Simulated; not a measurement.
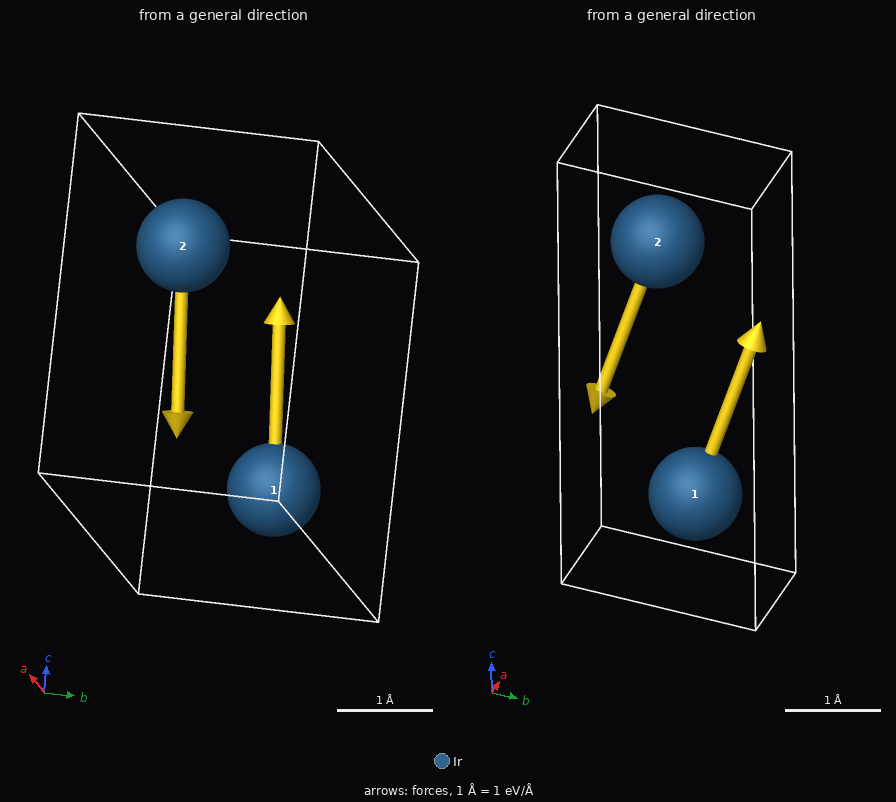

This spheres-only model is shown from two general directions. The box is the cell (the run's own, in a reduced setting); atoms on or close to its faces, edges and corners are drawn wherever they repeat. The arrows are the computed forces on the atoms.

System: Ir. Calculation details: unnamed code, DFT PBE, scalar-relativistic, plane waves, PAW; a basis cut at 420 eV, k-points about 0.24 Å⁻¹ apart, Gaussian smearing of 0.15 eV, no spin polarisation.

> Would an optimiser stop at this geometry?

No. The atoms still feel forces of up to about 1.6 eV/Å, far above a usual threshold of 0.01 to 0.03 eV/Å.

> Find the atom with the largest force.

Ir1 and Ir2, about 1.6 eV/Å.

Its origin is a structure listed in the Materials Project. The cell was then strained or its atoms displaced on purpose. It was run through an electronic-structure code as a DFT input.

Run time: the PBE single point behind this (2 atoms in its input) needed 15 s of wall time on one thread of Arm Neoverse V1, with a peak memory of 0.5 GiB. The host was shared, and the program was a development build.
